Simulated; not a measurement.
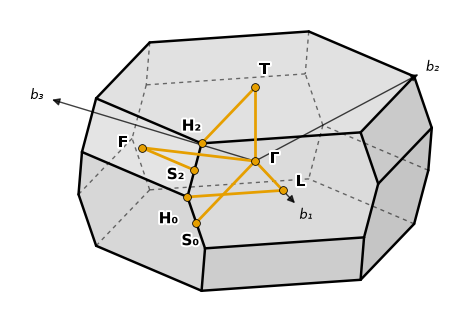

The figure shows the first Brillouin zone with its special points and a band path. Crystal: Ga2AsP, the input geometry of an electronic-structure calculation (not necessarily at equilibrium). Symmetry computed with spglib at a tolerance of 0.002 Å; standard conventional cell.

Labels and path follow the convention of Hinuma et al. (2017), as computed by seekpath; the arrows show the directions of the reciprocal primitive vectors b₁, b₂, b₃.

Question: Name the Bravais lattice of the crystal.

Answer: A rhombohedral lattice (hR; extended symbol hR1). The zone is a truncated octahedron in its combinatorial type: 14 faces (6 with 4 edges, 8 with 6 edges), 36 edges, 24 vertices.

Question: In which order does the conventional band path visit the special points?

Answer: Γ–T–H₂ | H₀–L–Γ–S₀ | S₂–F–Γ

The PBE single point behind this (8 atoms in its input) took 3 min of wall time on one thread of Arm Neoverse V1, with a peak memory of 1.3 GiB. The host was shared, so the time is rough. The program was a development build.
